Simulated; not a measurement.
# ZrAs2: one candidate structure

Where does ZrAs2 go from the start given, structure reported for this formula (Pnma, No. 62)?

Program: an electronic-structure code. Level of theory: DFT PBE, scalar-relativistic, plane waves, PAW. These are calculated values, not measurements.

## 1. The starting structure

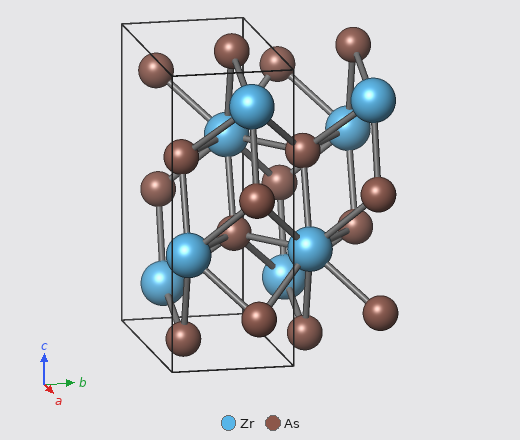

The starting structure, seen slightly off an axis (zirconium blue, arsenic brown). 1×2×1 cells are drawn.

As a file:

```cif
data_structure
_symmetry_space_group_name_H-M 'Pnma'
_symmetry_Int_Tables_number 62
_cell_length_a 6.8010
_cell_length_b 3.6890
_cell_length_c 9.0270
_cell_angle_alpha 90.000
_cell_angle_beta 90.000
_cell_angle_gamma 90.000
_cell_volume 226.48
loop_
_atom_site_label
_atom_site_type_symbol
_atom_site_symmetry_multiplicity
_atom_site_Wyckoff_symbol
_atom_site_fract_x
_atom_site_fract_y
_atom_site_fract_z
_atom_site_occupancy
Zr1 Zr 4 c 0.77500 0.75000 0.84100 1
As1 As 4 c 0.91900 0.75000 0.14800 1
As2 As 4 c 0.87800 0.75000 0.54100 1
```

## 2. Probe: one point at the start

Input file input.yaml:

```yaml
crystal:
  lattice:
    - [6.801, 0.0, 0.0]
    - [0.0, 3.689, 0.0]
    - [0.0, 0.0, 9.027]
  atoms:
    - { symbol: Zr, position: [0.775, 0.75, 0.841] }
    - { symbol: Zr, position: [0.225, 0.25, 0.159] }
    - { symbol: Zr, position: [0.725, 0.25, 0.341] }
    - { symbol: Zr, position: [0.275, 0.75, 0.659] }
    - { symbol: As, position: [0.919, 0.75, 0.148] }
    - { symbol: As, position: [0.081, 0.25, 0.852] }
    - { symbol: As, position: [0.581, 0.25, 0.648] }
    - { symbol: As, position: [0.419, 0.75, 0.352] }
    - { symbol: As, position: [0.878, 0.75, 0.541] }
    - { symbol: As, position: [0.122, 0.25, 0.459] }
    - { symbol: As, position: [0.622, 0.25, 0.041] }
    - { symbol: As, position: [0.378, 0.75, 0.959] }
basis:
  ecutwfc: 420
kpoints:
  mp_grid: { grid: [4, 6, 2] }
hamiltonian:
  xc: pbe
scf:
  occupations: { method: gaussian, width: 0.1 }
  lower_state_search: "off"
output:
  forces: true
  stress: true
  eigenvalues: true
```

Started as:

```sh
$ dft run input.yaml --threads 1 --pin off --max-ram 2560MiB --backend cpu --events-out ev --progress --plain --runs-dir out
```

Output, cut to the lines that bear on the results:

```text
Warning: RAYON_NUM_THREADS=1 ignored (pool sized by the plan → 1); use --threads N
[...]
Pseudopotentials: kind: paw
Pseudopotential: Zr, paw, valence charge 12, recommended cutoff 420 eV (normal), Zr.paw
Pseudopotential: As, paw, valence charge 15, recommended cutoff 420 eV (normal), As.paw
Functional definition: PBE
[...]
Crystal: 12 atoms, lattice volume = 226.477 Å³
Basis set: ecut = 420 eV, 4413 PW (Γ), exchange–correlation on 96×50×128 points (8 copies of the dense FFT grid, shifted against one another)
Bands: 101, of which v1, the nominal top of the filled ones, is band 84 counted from 1 (83 counted from 0)
Symmetry: 8 space group operations
Space group: Pnma (ITA 62), of the structure as read, at distance tolerance 6.1e-5 Å
k-points: 24 of 48
[...]
SCF iter   1: F=—  HF=-55594.595624 eV  |F-HF|=—  |Δ(HF+E_count)|=         —  Δρ=3.80e-3  dr2=1.86e-2  ethr=1.77e-3  ⟨swp⟩=5.5  Hψ=8706  notcnv=0
[...]
SCF iter   8: F=-55594.604365 eV  HF=-55594.604365 eV  |F-HF|=4.65e-8  |Δ(HF+E_count)|=   4.13e-8  Δρ=2.79e-6  dr2=1.76e-8  ethr=5.95e-11  ⟨swp⟩=8.2  Hψ=9823  notcnv=0
[...]
SCF converged after 8 iterations
Free energy (F): -55594.604365 eV
[...]
E sigma→0 (E₀):  -55594.599212 eV
Entropy (-TS):   -0.010307 eV (-0.859 meV/atom)
Fermi energy:    14.437885 eV
[...]
--- Forces (eV/Å), atoms counted from 1 ---
  atom   1  Zr    -0.14301132     0.00000000    -0.37679510
  atom   2  Zr     0.14301132     0.00000000     0.37679510
  atom   3  Zr     0.14301132     0.00000000    -0.37679510
  atom   4  Zr    -0.14301132     0.00000000     0.37679510
  atom   5  As    -0.16150533     0.00000000     0.07678793
  atom   6  As     0.16150533     0.00000000    -0.07678793
  atom   7  As     0.16150533     0.00000000     0.07678793
  atom   8  As    -0.16150533     0.00000000    -0.07678793
[...]
--- Stress (GPa, compression-positive) ---
        2.728970       0.000000       0.000000
        0.000000       3.611357       0.000000
        0.000000       0.000000       2.712229
  P = ⅓ Tr σ = 3.0175 GPa (30.175 kbar)
--- Band table (eV; the first three rows and the last of 24) ---
[...]
```

Run time: 25 s. Hardware: 1 thread of AMD EPYC 7R43 (Zen 3), shared host; peak memory 0.75 GiB.

The probe gives pressure 3.0 GPa, largest force 0.40 eV/Å, gap on this mesh none (metal). By this gap the next run takes a mesh of 6×10×4.

## 3. Relaxing cell and atoms

Changes to input.yaml since step 2:

```diff
@@ -21,3 +21,3 @@
 kpoints:
-  mp_grid: { grid: [4, 6, 2] }
+  mp_grid: { grid: [6, 10, 4] }
 hamiltonian:
@@ -26,3 +26,2 @@
   occupations: { method: gaussian, width: 0.1 }
-  lower_state_search: "off"
 output:
@@ -31 +30,6 @@
   eigenvalues: true
+relax:
+  adjacent_minimum: "off"
+  f_tol: 0.01
+  max_steps: 80
+  cell: { stress_tol: 0.05 }
```

Started as:

```sh
$ dft run input.yaml --threads 1 --pin off --max-ram 2560MiB --backend cpu --events-out ev --progress --plain --runs-dir out
```

Output:

```text
Warning: RAYON_NUM_THREADS=1 ignored (pool sized by the plan → 1); use --threads N
Engine: dft, x86_64-unknown-linux-gnu
Pseudopotentials: kind: paw
Pseudopotential: Zr, paw, valence charge 12, recommended cutoff 420 eV (normal), Zr.paw
Pseudopotential: As, paw, valence charge 15, recommended cutoff 420 eV (normal), As.paw
Functional definition: PBE
  parameter kappa = 0.804
  parameter beta = 0.06672455060314922
  exchange = pbe_x(kappa = kappa, mu = beta*pi^2/3)
  correlation = pbe_c(beta = beta)
Crystal: 12 atoms, lattice volume = 226.477 Å³
Basis set: ecut = 420 eV, 4413 PW (Γ), exchange–correlation on 96×50×128 points (8 copies of the dense FFT grid, shifted against one another)
Bands: 101, of which v1, the nominal top of the filled ones, is band 84 counted from 1 (83 counted from 0)
Symmetry: 8 space group operations
Space group: Pnma (ITA 62), of the structure as read, at distance tolerance 6.1e-5 Å
k-points: 72 of 240
Non-local potential: Zr, projectors of the file, l = 0: 3, l = 1: 2, l = 2: 2, l = 3: 2
Non-local potential: As, projectors of the file, l = 0: 2, l = 1: 2, l = 2: 3, l = 3: 1
PAW form: soft (Blöchl's): semilocal exchange-correlation on the pseudo side does not see the compensation charge
PAW one-centre angular grid: Zr, 590 points (default); XC on 64 Gauss nodes
PAW one-centre angular grid: As, 590 points (default); XC on 64 Gauss nodes
Initial density: superposition of atomic densities (neutral atoms: chi_scale 0, normalization atom), corrected by the library's trained network
Initial wavefunctions: pseudopotential atomic-orbital guess
Functional: x = pbe(κ = 0.804, μ = 0.2195149727645171), c = pbe(β = 0.06672455060314922)
SCF iter   1: F=—  HF=-55594.615991 eV  |F-HF|=—  |Δ(HF+E_count)|=         —  Δρ=3.64e-3  dr2=1.68e-2  ethr=1.77e-3  ⟨swp⟩=5.5  Hψ=26080  notcnv=0
preconditioner: auto → Kerker (q_TF=auto, 2.596 Å⁻¹)  [metal: Δε(μ)=0.007 eV  Ē_g=7.705 eV  σ=0.100 eV  W_gap=0.04  n_scr=64 (ndim 8)  ℏωp=18.5 eV  f_vac=0.000  D(μ)=1.66/eV (n_scr^D=4)]
SCF iter   2: F=—  HF=-55594.621340 eV  |F-HF|=—  |Δ(HF+E_count)|=   5.35e-3  Δρ=2.19e-3  dr2=6.86e-3  ethr=1.00e-5  ⟨swp⟩=2.7  Hψ=13367  notcnv=0
SCF iter   3: F=—  HF=-55594.625851 eV  |F-HF|=—  |Δ(HF+E_count)|=   4.51e-3  Δρ=4.48e-4  dr2=7.04e-4  ethr=4.09e-6  ⟨swp⟩=2.0  Hψ=12326  notcnv=0
SCF iter   4: F=—  HF=-55594.625129 eV  |F-HF|=—  |Δ(HF+E_count)|=   7.22e-4  Δρ=2.28e-4  dr2=1.05e-4  ethr=4.19e-7  ⟨swp⟩=2.0  Hψ=12327  notcnv=0
SCF iter   5: F=—  HF=-55594.625125 eV  |F-HF|=—  |Δ(HF+E_count)|=   3.71e-6  Δρ=6.82e-5  dr2=1.27e-5  ethr=6.28e-8  ⟨swp⟩=2.0  Hψ=12327  notcnv=0
SCF iter   6: F=—  HF=-55594.625016 eV  |F-HF|=—  |Δ(HF+E_count)|=   1.09e-4  Δρ=2.40e-5  dr2=1.34e-6  ethr=7.59e-9  ⟨swp⟩=2.0  Hψ=12325  notcnv=0
SCF iter   7: F=-55594.625015 eV  HF=-55594.625015 eV  |F-HF|=1.06e-7  |Δ(HF+E_count)|=   7.90e-7  Δρ=6.60e-6  dr2=7.87e-8  ethr=5.95e-11  ⟨swp⟩=7.2  Hψ=33231  notcnv=0
SCF 1 converged in 7 iterations: F = -55594.625015 eV  dr2 = 7.87e-8
relax step   1: F+E_penalty+E_count = -55594.62501522 eV  Δ(F+E_penalty+E_count) = +0.000e0 eV  max|allowed force component| = 3.781e-1 eV/Å  Δτ_max = 0.0000 Å  P = +2.961 GPa  Ω = 226.477 Å³  (7 SCF iters, dr2 threshold 1.00e-7 eV, accepted)
[... from here on, the SCF cycles and remarks between the steps are left out ...]
relax step   2: F+E_penalty+E_count = -55594.52072381 eV  Δ(F+E_penalty+E_count) = +1.043e-1 eV  max|allowed force component| = 4.554e-1 eV/Å  Δτ_max = 0.0808 Å  P = -3.917 GPa  Ω = 241.546 Å³  energy of the carried Pulay correction = -2.560e-3 eV  (8 SCF iters, dr2 threshold 1.20e-6 eV, rejected (line search))
relax step   3: F+E_penalty+E_count = -55594.71195614 eV  Δ(F+E_penalty+E_count) = -8.694e-2 eV  max|allowed force component| = 5.141e-2 eV/Å  Δτ_max = 0.0325 Å  P = -0.344 GPa  Ω = 232.974 Å³  energy of the carried Pulay correction = -1.124e-3 eV  (11 SCF iters, accepted)
relax step   4: F+E_penalty+E_count = -55594.71017706 eV  Δ(F+E_penalty+E_count) = +1.779e-3 eV  max|allowed force component| = 7.372e-2 eV/Å  Δτ_max = 0.0223 Å  P = -0.063 GPa  Ω = 232.130 Å³  energy of the carried Pulay correction = -9.800e-4 eV  (6 SCF iters, dr2 threshold 9.22e-7 eV, rejected (line search))
relax step   5: F+E_penalty+E_count = -55594.71467141 eV  Δ(F+E_penalty+E_count) = -2.715e-3 eV  max|allowed force component| = 1.133e-2 eV/Å  Δτ_max = 0.0094 Å  P = -0.065 GPa  Ω = 232.307 Å³  energy of the carried Pulay correction = -1.010e-3 eV  (10 SCF iters, accepted)
relax step   6: F+E_penalty+E_count = -55594.71420992 eV  Δ(F+E_penalty+E_count) = +4.615e-4 eV  max|allowed force component| = 3.005e-2 eV/Å  Δτ_max = 0.0051 Å  P = +0.016 GPa  Ω = 232.087 Å³  energy of the carried Pulay correction = -9.725e-4 eV  (6 SCF iters, dr2 threshold 2.57e-8 eV, rejected (line search))
relax step   7: F+E_penalty+E_count = -55594.71483827 eV  Δ(F+E_penalty+E_count) = -1.669e-4 eV  max|allowed force component| = 9.416e-4 eV/Å  Δτ_max = 0.0014 Å  P = +0.000 GPa  Ω = 232.151 Å³  energy of the carried Pulay correction = -9.835e-4 eV  (9 SCF iters, accepted)
relax step   8: F+E_penalty+E_count = -55594.71586086 eV  Δ(F+E_penalty+E_count) = -1.023e-3 eV  max|allowed force component| = 9.405e-4 eV/Å  Δτ_max = 0.0000 Å  P = +0.003 GPa  Ω = 232.151 Å³  stress off target by 5.96e-3 GPa  SCF on the basis re-selected at this cell (its energy is not comparable with the rows above)  (5 SCF iters)
basis re-selected at this cell: Δ(F+E_penalty+E_count) = -1.023e-3 eV, ΔP = +0.003 GPa vs the last step (what re-selecting the basis moved, of the pressure what is left beyond the Pulay correction that the steps carried, after the strain that the cell walked since its last selection, with what the two solves' SCF thresholds leave and, on support functions, any second-order correction that the steps lacked; it is no measure of the basis error at this ecutwfc). This SCF's stress stands 5.96e-3 GPa from its target on what of the cell is left free (relax.cell.stress_tol is 5.00e-2 GPa) and its largest allowed force component is 9.41e-4 eV/Å (relax.f_tol is 1.00e-2 eV/Å): within both
SCF converged after 5 iterations
Free energy (F): -55594.715861 eV
Harris-Foulkes:  -55594.715861 eV  (|F-HF|=5.82e-11)
Internal energy: -55594.708022 eV  (E = F + TS)
E sigma→0 (E₀):  -55594.711941 eV
Entropy (-TS):   -0.007839 eV (-0.653 meV/atom)
Fermi energy:    14.013347 eV
--- Per-component energies (eV) ---
  E_band       = -1859.877968
  E_kinetic    = 2163.509404
  E_local      = -14514.583481  (includes V_loc(G=0)·N_el)
  E_nonlocal   = -5046.316748
  E_hartree    = 7706.196647
  E_xc         = -1288.412912
  E_vxc        = -1409.056080  (∫ρ·V_xc dr)
  E_paw        = -26497.874767  (= ΣΔE_a)
  E_vpaw       = 1534.176433  (= ΣTr[D̂ρ^β])
  E_aug_tail   = 0.000162  (compensation charges beyond the density's cutoff)
  E_ewald      = -18117.226327
  E_smearing   = -0.007839  (= −TS)
  E_closure    = -0.000000  (closes the sum)
  Σ components = -55594.715861   (vs F -55594.715861, Δ=0.00e0)
--- Forces (eV/Å), atoms counted from 1 ---
  atom   1  Zr    -0.00006583     0.00000000     0.00031694
  atom   2  Zr     0.00006583     0.00000000    -0.00031694
  atom   3  Zr     0.00006583     0.00000000     0.00031694
  atom   4  Zr    -0.00006583     0.00000000    -0.00031694
  atom   5  As     0.00094051     0.00000000     0.00000112
  atom   6  As    -0.00094051     0.00000000    -0.00000112
  atom   7  As    -0.00094051     0.00000000     0.00000112
  atom   8  As     0.00094051     0.00000000    -0.00000112
  atom   9  As    -0.00018690     0.00000000     0.00082214
  atom  10  As     0.00018690     0.00000000    -0.00082214
  atom  11  As     0.00018690     0.00000000     0.00082214
  atom  12  As    -0.00018690     0.00000000    -0.00082214
  max |Σ_I F_I| component: 2.60e-18 eV/Å
--- Stress (GPa, compression-positive) ---
        0.002097       0.000000       0.000000
        0.000000       0.001232       0.000000
        0.000000       0.000000       0.005961
  P = ⅓ Tr σ = 0.0031 GPa (0.031 kbar)
--- Band table (eV; the first three rows and the last of 72) ---
  k-point 0: bands = ["-35.4027", "-35.4019", "-35.3961", "-35.3961", "-22.1945", "-22.1945", "-22.1649", "-22.1644", "-22.1181", "-22.1178", "-22.0886", "-22.0886", "-22.0552", "-22.0547", "-22.0496", "-22.0494", "-22.0353", "-22.0342", "-22.0284", "-22.0282", "-22.0249", "-22.0245", "-21.9859", "-21.9858", "-21.3645", "-21.3641", "-21.3636", "-21.3632", "-21.3596", "-21.3591", "-21.3588", "-21.3587", "-21.3434", "-21.3429", "-21.3417", "-21.3417", "-21.3396", "-21.3393", "-21.3353", "-21.3352", "-21.3306", "-21.3304", "-21.3302", "-21.3302", "-13.5528", "-13.5328", "-13.5098", "-13.4941", "-13.4858", "-13.4508", "-13.4182", "-13.4074", "-13.3779", "-13.3723", "-13.3602", "-13.3601", "-0.1132", "0.5676", "2.4555", "2.6742", "3.0434", "3.0917", "4.8844", "4.9592", "8.8335", "8.9427", "9.3390", "9.3850", "10.1316", "10.3738", "10.7541", "10.8799", "11.2047", "11.5637", "11.6903", "11.9607", "12.1442", "12.2619", "12.3299", "12.4249", "12.4850", "13.0933", "13.5254", "13.6510", "13.9493", "14.5911", "14.7429", "14.8851", "14.9744", "15.3140", "15.3889", "15.5176", "15.8521", "16.1495", "16.2046", "16.3060", "16.4803", "16.7431", "16.9874", "17.2450", "17.2926"]
[... 3 lines left out ...]
--- Relaxed structure (7 steps of the walk, 4 accepted, 1 SCFs on fresh bases) ---
  F+E_penalty+E_count = -55594.71586086 eV   max|allowed force component| = 9.405e-4 eV/Å   (the final SCF, on the basis selected at the relaxed cell)
  cell:  # Å, volume = 232.1507 Å³
    - [6.845838921461996, 0.0, 0.0]
    - [0.0, 3.7174452442567794, 0.0]
    - [0.0, 0.0, 9.122183454784183]
  atoms:
    - { symbol: Zr, position: [0.7720751395505135, 0.75, 0.8379587270783013] }
    - { symbol: Zr, position: [0.22792486044948654, 0.25, 0.16204127292169868] }
    - { symbol: Zr, position: [0.7279248604494867, 0.25, 0.3379587270783014] }
    - { symbol: Zr, position: [0.2720751395505135, 0.75, 0.6620412729216988] }
    - { symbol: As, position: [0.9173838460004407, 0.75, 0.14742195756296764] }
    - { symbol: As, position: [0.08261615399955945, 0.25, 0.8525780424370325] }
    - { symbol: As, position: [0.5826161539995595, 0.25, 0.6474219575629676] }
    - { symbol: As, position: [0.41738384600044065, 0.75, 0.3525780424370324] }
    - { symbol: As, position: [0.8799096394329303, 0.75, 0.5424036094227193] }
    - { symbol: As, position: [0.1200903605670698, 0.25, 0.45759639057728074] }
    - { symbol: As, position: [0.6200903605670698, 0.25, 0.04240360942271932] }
    - { symbol: As, position: [0.3799096394329302, 0.75, 0.9575963905772806] }
```

It took 12 min on 1 thread of AMD EPYC 7R43 (Zen 3), shared host; peak memory 1.3 GiB.

Step by step:

| step | energy from step 1 (eV/cell) | largest force component (eV/Å) | pressure (GPa) | volume (Å³) |
| --- | --- | --- | --- | --- |
| 1 | 0.0000 | 0.3781 | 2.96 | 226.48 |
| 2 | 0.1043 | 0.4554 | -3.92 | 241.55 |
| 3 | -0.0869 | 0.0514 | -0.34 | 232.97 |
| 4 | -0.0852 | 0.0737 | -0.06 | 232.13 |
| 5 | -0.0897 | 0.0113 | -0.07 | 232.31 |
| 6 | -0.0892 | 0.0300 | 0.02 | 232.09 |
| 7 | -0.0898 | 0.0009 | 0.00 | 232.15 |
| 8 | -0.0908 | 0.0009 | 0.00 | 232.15 |

Step 1 is the start. Step 8 repeats the geometry before it on a plane-wave basis chosen anew for that cell, so its energy need not be comparable with the rows above. Steps 2, 4, 6 were tried and not accepted.

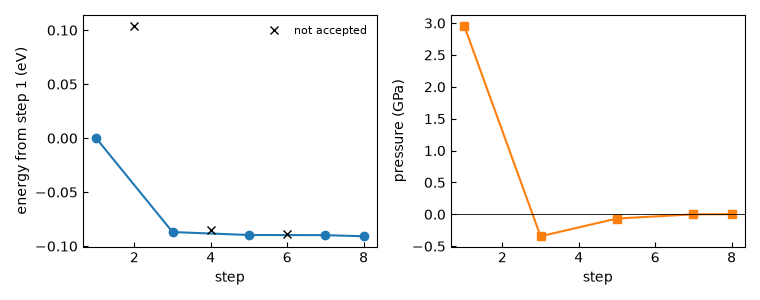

Energy and pressure along the relaxation.

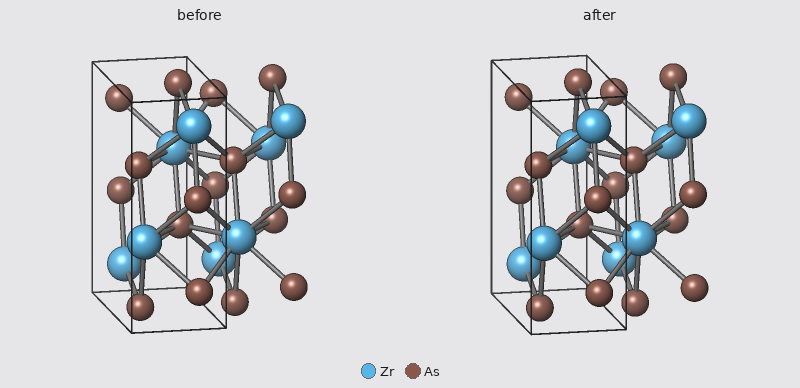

The structure before (left) and after (right) the relaxation, drawn at the same scale.

|  | before | after | change |
| --- | --- | --- | --- |
| a (Å) | 6.801 | 6.846 | +0.7 % |
| b (Å) | 3.689 | 3.717 | +0.8 % |
| c (Å) | 9.027 | 9.122 | +1.1 % |
| volume (Å³/atom) | 18.87 | 19.35 | +2.5 % |
| shortest distance (Å) | 2.589 | 2.599 | +0.4 % |
| space group (0.01 Å) | Pnma | Pnma | same |

Forces and stress were held to the start's 8 operations: a distortion of lower symmetry was not tested.

## 4. Variant: occupations.method tetrahedron, accuracy low, width left out

Input file input.yaml:

```yaml
crystal:
  lattice:
    - [6.8458389215, 0.0, 0.0]
    - [0.0, 3.7174452443, 0.0]
    - [0.0, 0.0, 9.1221834548]
  atoms:
    - { symbol: Zr, position: [0.7720751396, 0.75, 0.8379587271] }
    - { symbol: Zr, position: [0.2279248604, 0.25, 0.1620412729] }
    - { symbol: Zr, position: [0.7279248604, 0.25, 0.3379587271] }
    - { symbol: Zr, position: [0.2720751396, 0.75, 0.6620412729] }
    - { symbol: As, position: [0.917383846, 0.75, 0.1474219576] }
    - { symbol: As, position: [0.082616154, 0.25, 0.8525780424] }
    - { symbol: As, position: [0.582616154, 0.25, 0.6474219576] }
    - { symbol: As, position: [0.417383846, 0.75, 0.3525780424] }
    - { symbol: As, position: [0.8799096394, 0.75, 0.5424036094] }
    - { symbol: As, position: [0.1200903606, 0.25, 0.4575963906] }
    - { symbol: As, position: [0.6200903606, 0.25, 0.0424036094] }
    - { symbol: As, position: [0.3799096394, 0.75, 0.9575963906] }
basis:
  ecutwfc: 420
kpoints:
  mp_grid: { grid: [6, 10, 4] }
hamiltonian:
  xc: pbe
scf:
  occupations: { method: tetrahedron }
output:
  forces: true
  eigenvalues: true
  stress: true
accuracy: low
```

Started as:

```sh
$ dft run input.yaml --threads 1 --pin off --max-ram 2560MiB --backend cpu --events-out ev --progress --plain --runs-dir out
```

Output, cut to the lines that bear on the results:

```text
Warning: output.forces, output.stress, relax.cell or npt_langevin: where a Kohn–Sham band that disperses or a degenerate level is filled in part under the method tetrahedron, the forces or the stress that this run publishes need not agree with its energy (scf.occupations.method in the [...]
Warning: RAYON_NUM_THREADS=1 ignored (pool sized by the plan → 1); use --threads N
band count auto-derived: 102 (N_el = 168.0; filled up to band 84; 101 by the electrons, moments and atoms)
[...]
Pseudopotentials: kind: paw
Pseudopotential: Zr, paw, valence charge 12, recommended cutoff 420 eV (normal), Zr.paw
Pseudopotential: As, paw, valence charge 15, recommended cutoff 420 eV (normal), As.paw
Functional definition: PBE
[...]
Crystal: 12 atoms, lattice volume = 232.151 Å³
Basis set: ecut = 420 eV, 4533 PW (Γ), exchange–correlation on 96×50×128 points (8 copies of the dense FFT grid, shifted against one another)
Bands: 102, of which v1, the nominal top of the filled ones, is band 84 counted from 1 (83 counted from 0)
Symmetry: 8 space group operations
[...]
SCF converged after 8 iterations
Stability not checked: this state was not tested for a lower state beside it, because cold or Methfessel-Paxton smearing, or corrected tetrahedra, fill the levels in a way that the test cannot read (fill_not_monotonic; see scf.lower_state_search)
Free energy (F): -55594.710750 eV
[...]
E sigma→0 (E₀):  -55594.710750 eV
Entropy (-TS):   -0.000222 eV (-0.019 meV/atom)
Fermi energy:    14.055314 eV
[...]
--- Forces (eV/Å), atoms counted from 1 ---
  atom   1  Zr     0.01901430     0.00000000    -0.00191066
  atom   2  Zr    -0.01901430    -0.00000000     0.00191066
  atom   3  Zr    -0.01901430    -0.00000000    -0.00191066
  atom   4  Zr     0.01901430     0.00000000     0.00191066
  atom   5  As     0.00377375    -0.00000000    -0.00912801
  atom   6  As    -0.00377375     0.00000000     0.00912801
  atom   7  As    -0.00377375     0.00000000    -0.00912801
  atom   8  As     0.00377375    -0.00000000     0.00912801
[...]
--- Stress (GPa, compression-positive) ---
        0.021309       0.000000       0.000000
        0.000000       0.060113      -0.000000
        0.000000      -0.000000       0.018616
  P = ⅓ Tr σ = 0.0333 GPa (0.333 kbar)
--- Band table (eV; the first three rows and the last of 72) ---
[...]
```

Wall time 73 s (1 thread of AMD EPYC 7R43 (Zen 3), shared host); peak memory 1.3 GiB.

| run | ending | energy change | pressure (GPa) | gap (eV) | force (eV/Å) | cycles | time |
| --- | --- | --- | --- | --- | --- | --- | --- |
| step 3 | converged | 0 | 0.0 | 0.00 | 0.00 | - | 12 min |
| variant | converged | +0.1 meV/atom (σ→0) | 0.0 | 0.00 | 0.02 | 8 | 73 s |

Changing the smearing and accuracy level leaves the energy as it was (+0.1 meV/atom).

## 5. Results

Formation energies count from the elements, computed with the same settings in runs not shown here.

```
                          quantity                                                                      value
                              cell  a = 6.846 Å, b = 3.717 Å, c = 9.122 Å, α = 90.00°, β = 90.00°, γ = 90.00°
                       space group                                                              Pnma (No. 62)
                            volume                                                              19.35 Å³/atom
                   gap on the mesh                                                               none (metal)
formation energy from the elements                                                             -0.857 eV/atom
```

The space group stayed Pnma, and from the first guess the volume went from 18.87 to 19.35 Å³/atom. With -0.86 eV/atom it lies under the elements, which doesn't yet make it stable against other compounds of them.
